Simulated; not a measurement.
# Single-point calculation, with input and output: C$_{10}$H (part 2 of 2)

Continued. System: C$_{10}$H (slab, 22 atoms in the cell). Method: DFT PBE, scalar-relativistic, plane waves, PAW, PAW set soft_1, no spin polarisation; cutoff 420 eV, 4×3×1 k-mesh, Gaussian smearing of 0.1 eV. The structure derives from a Materials Project entry.

Geometry of the input (Å; fractional positions):
```
8.5437  0.0000  0.0000
-2.1359  8.6111  0.0000
0.0000  0.0000  22.7788
C  0.0782  0.9795  0.1756
C  0.5782  0.9795  0.1756
C  0.4115  0.9795  0.1756
C  0.9115  0.9795  0.1756
C  0.3231  0.9590  0.2292
C  0.8231  0.9590  0.2292
C  0.1564  0.9590  0.2292
C  0.6564  0.9590  0.2292
C  0.0669  0.9384  0.2827
C  0.5669  0.9384  0.2827
C  0.4023  0.9384  0.2827
C  0.9023  0.9384  0.2827
C  0.3111  0.9177  0.3364
C  0.8111  0.9177  0.3364
C  0.1477  0.9177  0.3364
C  0.6477  0.9177  0.3364
C  0.0474  0.8988  0.3854
C  0.5474  0.8988  0.3854
C  0.4020  0.8988  0.3854
C  0.9020  0.8988  0.3854
H  0.1530  0.2321  0.4192
H  0.4146  0.2321  0.4192
```

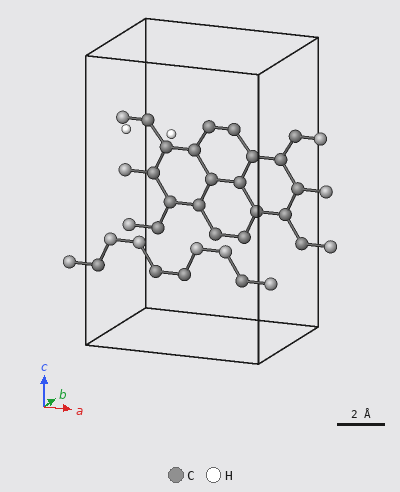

Fig. 1: The structure as given in the input (ball-and-stick view of the cell of the calculation, with the vacuum cut short, seen slightly off an axis; neighbours outside the cell are drawn fainter).

**Output, continued**
```
--- Forces (eV/Å), atoms counted from 1 ---
  atom   1  C     -6.83301516    -0.16380235     1.15948495
  atom   2  C     -6.83472922    -0.16832738     1.15661499
  atom   3  C      6.83614430    -0.16549189     1.15619325
  atom   4  C      6.83035885    -0.16877922     1.16012386
  atom   5  C     -0.44833982     0.16401187    -1.14255528
  atom   6  C     -0.42622658     0.16623299    -1.14821498
  atom   7  C      0.44762451     0.16273256    -1.14879848
  atom   8  C      0.42839653     0.16543997    -1.14160909
  atom   9  C     -0.01578505     0.00359526    -0.00153125
  atom  10  C     -0.03220487     0.01955914    -0.02830030
  atom  11  C      0.01979322     0.00335858    -0.01543148
  atom  12  C      0.02500613     0.01783588    -0.02087271
  atom  13  C     -0.15795819    -0.01189673    -0.03093023
  atom  14  C     -0.01414671    -0.03973874     0.03828375
  atom  15  C      0.14015748    -0.03324373    -0.02777890
  atom  16  C      0.01482591    -0.03435732     0.05669901
  atom  17  C     -0.02098440     0.09548986     0.00489784
  atom  18  C      0.02044243     0.00983195    -0.02847009
  atom  19  C      0.04409397     0.09380143     0.04128265
  atom  20  C     -0.04534633     0.01355063    -0.01948045
  atom  21  H      1.91610738    -0.07139526    -0.00778973
  atom  22  H     -1.89443357    -0.05847488    -0.01189984
  max |Σ_I F_I| component: 2.19e-4 eV/Å
--- Band table (eV; the first three rows and the last of 7) ---
  k-point 0: bands = ["-22.9839", "-21.6940", "-21.4246", "-21.1716", "-19.9947", "-19.5744", "-18.4967", "-17.7737", "-17.7570", "-17.1195", "-16.2478", "-16.0587", "-15.6885", "-14.4156", "-13.1548", "-13.1206", "-12.9437", "-12.4011", "-12.0002", "-11.4805", "-10.9552", "-10.7689", "-10.5377", "-10.4543", "-9.6672", "-9.5803", "-9.3109", "-9.2000", "-9.1703", "-9.1573", "-7.7151", "-7.5161", "-6.6446", "-6.5554", "-6.3885", "-6.0653", "-5.9480", "-5.7531", "-5.4875", "-5.3877", "-4.6577", "-4.2564", "-3.9895", "-3.5787", "-3.4362", "-3.3222", "-2.5490", "-2.2897", "-1.3733", "-0.2137", "-0.1702", "0.0784", "0.7362", "0.9123", "1.1820", "1.6996", "1.7754", "1.8368", "2.2195", "2.2690", "2.3111", "2.4110", "2.6122"]
  k-point 1: bands = ["-22.9840", "-21.6940", "-21.4246", "-21.1716", "-19.9947", "-19.5744", "-18.4967", "-17.7737", "-17.7570", "-17.1195", "-16.2478", "-16.0587", "-15.6885", "-14.4156", "-13.1548", "-13.1206", "-12.9437", "-12.4011", "-12.0002", "-11.4805", "-10.9555", "-10.7689", "-10.5377", "-10.4543", "-9.6672", "-9.5803", "-9.3109", "-9.2000", "-9.1704", "-9.1576", "-7.7151", "-7.5161", "-6.6448", "-6.5571", "-6.3845", "-6.0650", "-5.9482", "-5.7530", "-5.4875", "-5.3877", "-4.6579", "-4.2563", "-3.9887", "-3.5780", "-3.4363", "-3.3221", "-2.5491", "-2.2896", "-1.3734", "-0.2137", "-0.1701", "0.3407", "0.8364", "0.9308", "1.2437", "1.3708", "1.6101", "1.9007", "2.0199", "2.0451", "2.2571", "2.2710", "2.4895"]
  k-point 2: bands = ["-22.8944", "-22.1876", "-21.0879", "-20.8022", "-20.3583", "-19.0431", "-18.7886", "-18.3282", "-17.8586", "-17.1710", "-16.0691", "-15.4428", "-15.3149", "-14.5840", "-13.9323", "-13.0414", "-12.8221", "-12.2528", "-12.1823", "-11.1422", "-11.0709", "-10.9727", "-10.8460", "-10.1562", "-9.9825", "-9.5527", "-9.4094", "-9.1823", "-9.0604", "-8.3927", "-8.1908", "-6.8531", "-6.6544", "-6.5356", "-6.4342", "-6.1174", "-6.0854", "-5.9318", "-5.7380", "-5.5154", "-4.7691", "-4.3957", "-4.2319", "-3.4853", "-3.3929", "-2.6660", "-2.4904", "-1.8634", "-1.2486", "-0.7223", "-0.3840", "0.2193", "0.8890", "0.9911", "1.2801", "1.3022", "1.5136", "1.8268", "1.8927", "1.9282", "2.2434", "2.3856", "2.4876"]
  k-point 6: bands = ["-22.6300", "-22.6240", "-20.8465", "-20.8436", "-19.7970", "-19.7923", "-18.3972", "-18.3931", "-17.8894", "-17.8876", "-15.1741", "-15.1712", "-14.7385", "-14.7362", "-14.3004", "-14.2982", "-12.1204", "-12.1149", "-11.8236", "-11.8205", "-11.2019", "-11.2016", "-10.5220", "-10.5178", "-9.6762", "-9.6749", "-9.2142", "-9.2135", "-8.7729", "-8.7636", "-7.2308", "-7.2213", "-6.6288", "-6.5803", "-6.4502", "-6.4244", "-5.9733", "-5.6839", "-5.6675", "-5.6623", "-5.6532", "-4.2481", "-3.9066", "-3.9039", "-2.9540", "-2.9433", "-1.6977", "-1.6957", "-0.8763", "-0.8678", "-0.4141", "-0.4071", "0.6856", "1.0282", "1.2494", "1.4647", "1.6561", "1.7214", "1.8345", "2.0861", "2.1801", "2.2480", "2.3091"]
```

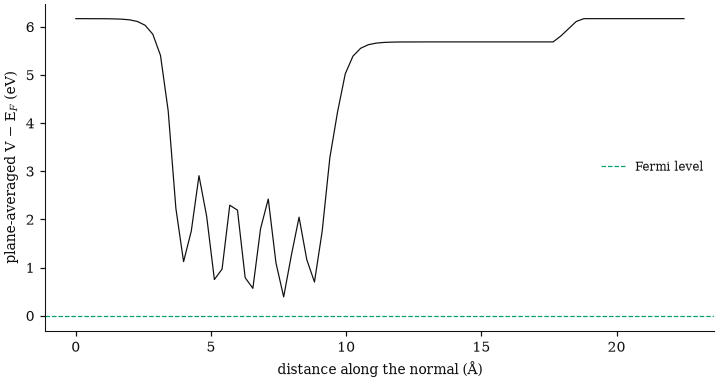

Fig. 2: Plane average of the electrostatic potential energy of an electron across the cell, from the Fermi level. The vacuum level lies 5.69 eV above the Fermi level on the upper side and 6.17 eV on the lower.

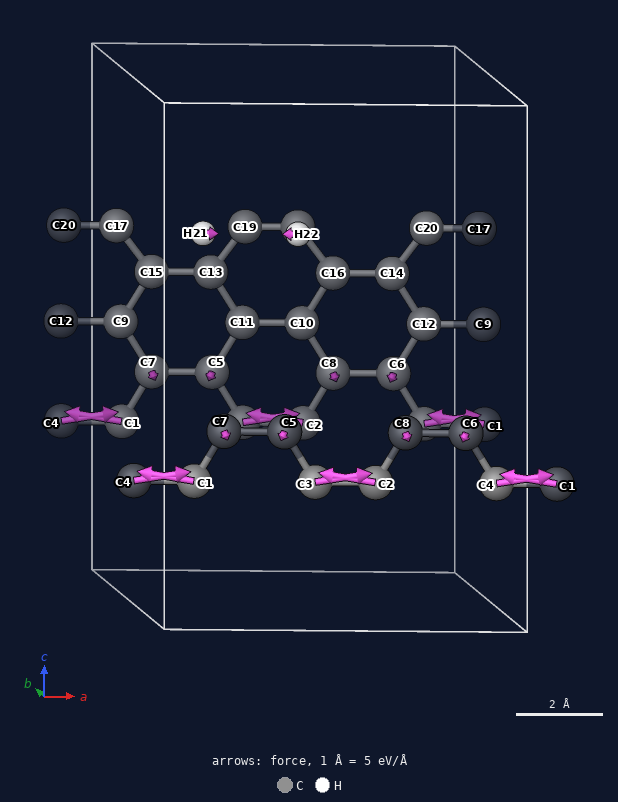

Fig. 3: Forces on the atoms as pink arrows (ball-and-stick view of the cell of the calculation, with the vacuum cut short, seen slightly off an axis; neighbours outside the cell are drawn fainter; atoms are numbered from 1 in the order of the input); the smallest are left out. The largest act on C2, C3 (6.94 eV/Å); C1, C4 (6.93 eV/Å). The geometry is not a stationary point of this energy.

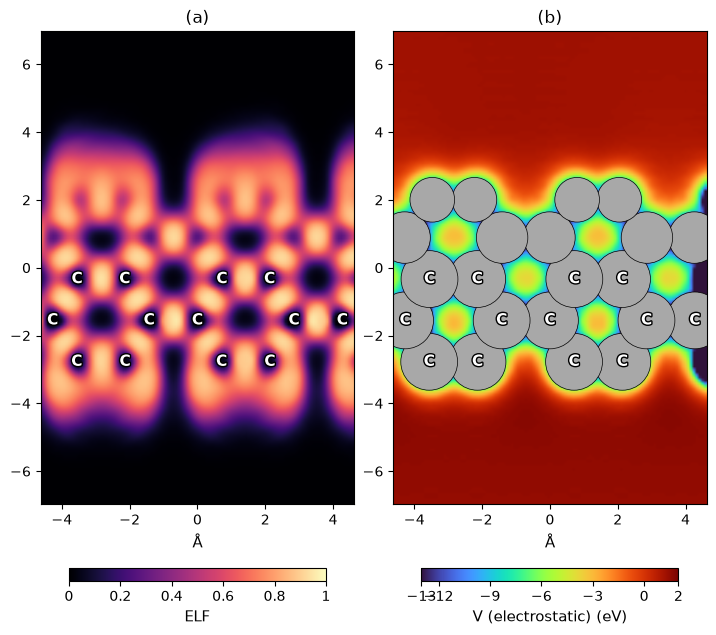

Fig. 4: (a) ELF; (b) electrostatic potential energy of an electron on the (010) plane of the calculation cell, a cut from vacuum to vacuum. Grey discs, where drawn, cover atomic cores. Atoms in the plane: C. C–C (1.41 Å): the ELF peaks at about 0.95 between the atoms (a shared electron pair). The fields are those of the smooth PAW valence density.

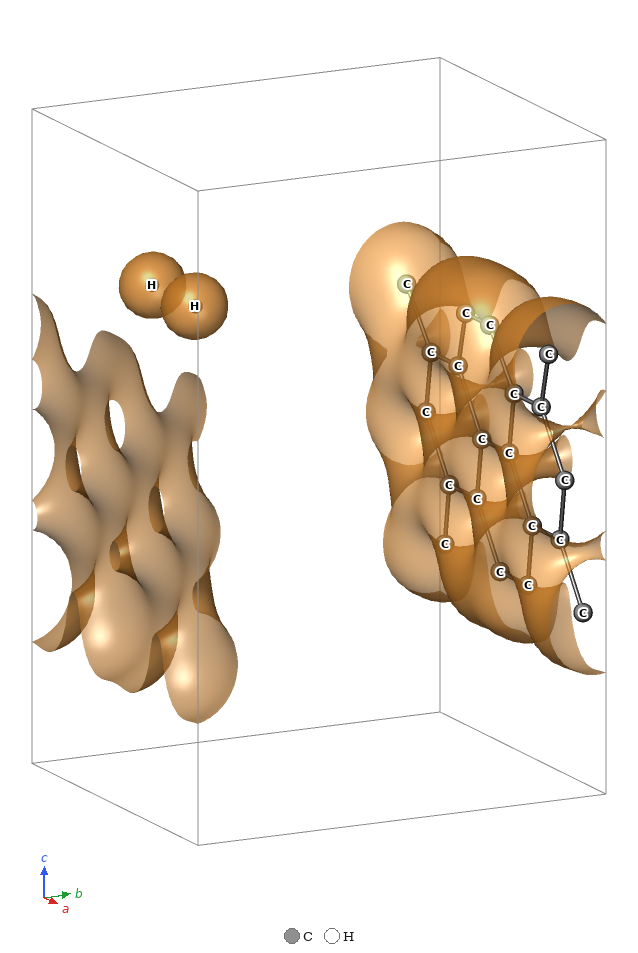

Fig. 5: Isosurface of the valence charge density (pseudo) at 0.2 e/Å³ (orange), seen slightly off an axis. Sticks mark near contacts. At this value the density is joined into chains; it holds about 85 % of the electrons treated as valence. It is pinched off along the H–H (2.24 Å) contacts. On the grid the lowest density along these lines, outside the cores, is 2.9 e/Å³ (C–C, 1.24 Å), 0.11 e/Å³ (H–H, 2.24 Å), 2 e/Å³ (C–C, 1.39 Å) and 1.9 e/Å³ (C–C, 1.44 Å).

**Results in brief**

- outcome: converged
- electrons treated: 82
- free energy: −5026.3754 eV
- vacuum level above the Fermi level, top face: 5.69 eV
- vacuum level above the Fermi level, bottom face: 6.17 eV
- Fermi energy: −4.538 eV
- gap on the k-point mesh: 0.26 eV
- work function (upper face): 5.69 eV
- largest force (length of the vector): 6.935 eV/Å
- wall time: 2.3 min (CPU time 4.4 min)
- peak memory: 1.8 GiB

**Remarks**

Warnings of the run: the exchange-correlation potential is rough where the density is thin.

Hardware: 2 threads of Arm Neoverse N1. The host was shared, and the program was a development build.
